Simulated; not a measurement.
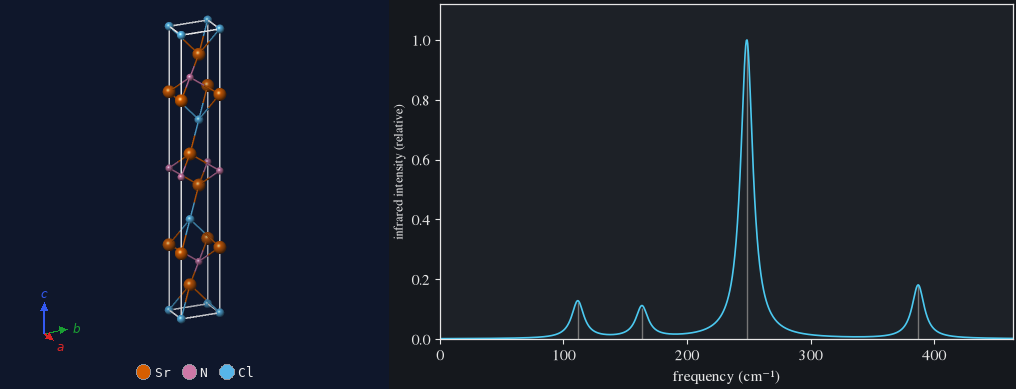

The plot gives the computed infrared spectrum of the zone-centre phonons for Sr₂NCl, space group R-3m (No. 166). Lines are broadened by Lorentzians of 12 cm⁻¹ full width; the spectrum is scaled to its strongest line. These are zero-field (TO) frequencies; inactive modes don't show. The conventional cell is drawn beside the plot.

Structure:
```yaml
crystal:
  lattice:
    - [1.92346, 1.11051, 6.97344]
    - [-1.92346, 1.11051, 6.97344]
    - [0.00000, -2.22102, 6.97344]
  atoms:
    - { symbol: Sr, position: [0.23052, 0.23052, 0.23052] }
    - { symbol: Sr, position: [0.76948, 0.76948, 0.76948] }
    - { symbol: N, position: [0.50000, 0.50000, 0.50000] }
    - { symbol: Cl, position: [0.00000, 0.00000, 0.00000] }
```

Computed with an electronic-structure code: perturbation theory at the zone centre of a relaxed insulator, optical modes (intensities summed over a level), dielectric tensors and Born charges, a negative frequency is imaginary, spin-unpolarised plane waves. Level: PBEsol.

- periodic directions: 3
- potentials: PAW
- wave cutoff: 420 eV
- k mesh: 6×6×6

**Which are the strongest infrared lines?**

The strongest infrared line is at 248.4 cm⁻¹, followed by 387.1 (18 % of it), 111.6 (12 % of it) and 163.5 (11 % of it).

Note: response not fully shown to be converged on the k mesh.

The computed values:

```tsv
frequency (cm⁻¹)	degeneracy	infrared ((debye/Å)²/amu)
108.0	2	0
111.6	2	5.37
163.5	1	4.53
203.3	1	0
248.4	2	43
387.1	1	7.7
```

Run time: the PBEsol phonon run behind this took 2.1 min of wall time on 2 threads of Arm Neoverse V2, with a peak memory of 0.92 GiB. Command: `dft run input.yaml --threads 2 --pin off --max-ram 2211MiB --backend cpu --events-out ev --progress --plain --runs-dir out`. The host was shared with other jobs. The program was a development build.
